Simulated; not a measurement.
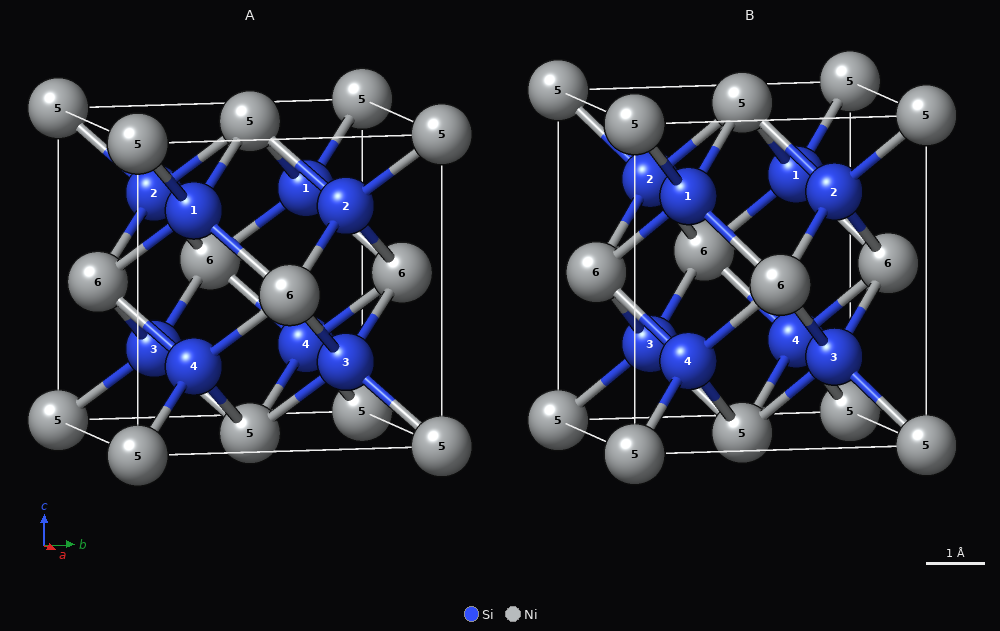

Two geometries of crystalline Si2Ni (set up in Fm-3m): one is the relaxed structure, the other was perturbed away from it. The picture is a ball-and-stick view of the conventional cell (2 times the calculation's cell), seen slightly off an axis. Lengths and directions refer to the drawn axes.

Method: DFT PBE, scalar-relativistic, plane waves, PAW. (plane-wave cutoff 420 eV; k-point mesh 10 × 10 × 8; occupations gaussian; smearing width 0.1 eV; no spin polarisation)

### Which is the distorted one, and what does the distortion cost?

Structure B is the perturbed one. Biaxial strain in the a–b plane, −4.0 %, is applied. The c axis and the atoms are relaxed. Cell: a = b 5.447 → 5.229 Å (−4.0 %), c 5.447 → 5.760 Å (+5.8 %). Volume −2.5 %. The atoms keep their places relative to the cell (all moves are under 0.005 Å). Among the bonded contacts that change: Ni–Si 2.359 → 2.343 Å. The space group (tolerance 0.01 Å) goes from Fm-3m (No. 225) to I4/mmm (No. 139). The energy rises by 19.7 meV per atom. Pressure: −0.2 GPa before, 4.0 GPa after. The principal stresses (compression positive) are 0.0 GPa along c and 6.0 GPa across it. It is metallic before and after.

Wall-clock times with 6 atoms in the input, where recorded: PBE single point, 34 s on one thread of Arm Neoverse N1; PBE cell relaxation, 52 s on one thread of Intel Xeon 6975P-C (Granite Rapids). This isn't a like-for-like benchmark. The hosts were shared with other jobs. The program was a development build.
